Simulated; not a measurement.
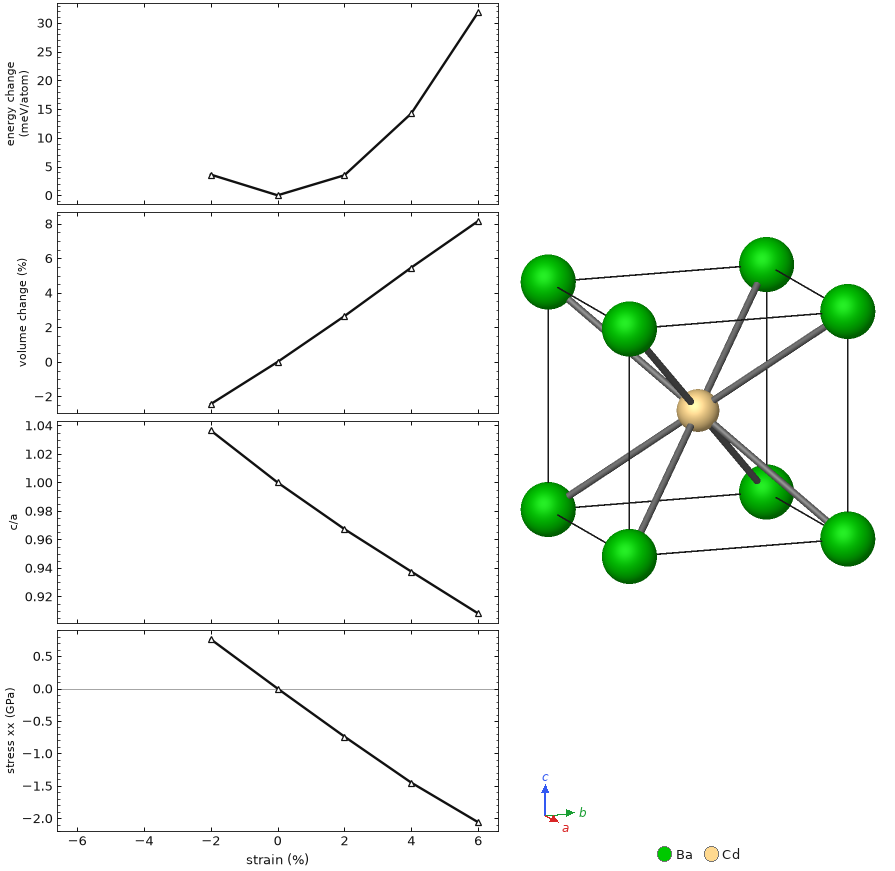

The picture above shows the energy change, volume change, c/a and stress xx against strain for BaCd, space group Pm-3m (No. 221). The cell is drawn beside the plot.

Structure:
```xyz
2
Lattice="4.2645 0.0000 0.0000 0.0000 4.2645 0.0000 0.0000 0.0000 4.2645" Properties=species:S:1:pos:R:3 pbc="T T T"
Ba    0.0000    0.0000    0.0000
Cd    2.1322    2.1322    2.1322
```

Calculation: energy, stress and cell of a relaxed crystal along a series of strains, atoms and what the cell freedom names relaxed within the symmetry; stress is positive in compression; plane waves with PAW datasets, Γ-centred k mesh; energies extrapolated to zero smearing. Level: PBE, no spin polarisation.

- wave cutoff: 420 eV
- k mesh: 10×10×10
- occupations: Gaussian
- smearing width: 0.1 eV
- strain kind: biaxial in the ab plane
- cell freedom: length and tilt of c free

The stress yy equals the stress xx.

The points at strain −6 % and −4 % are left out of the plot. What values does the calculation give there?

```
strain (%)  energy change (meV/atom)  volume change (%)     c/a  stress xx (GPa)
        -6                     32.29              -6.47  1.1261             2.10
        -4                     14.53              -4.72  1.0770             1.51
```

Wall times with 2 atoms in the input: PBE single point, 5.2 s; PBE cell relaxation (6 runs), 41 to 53 s each. They ran on one thread (processor not recorded). Launch command: `dft run input.yaml --threads 1 --pin off --max-ram 1331MiB --backend cpu --events-out ev --progress --plain --runs-dir out`. The times give a sense of scale, and aren't a controlled comparison. The program was a development build.
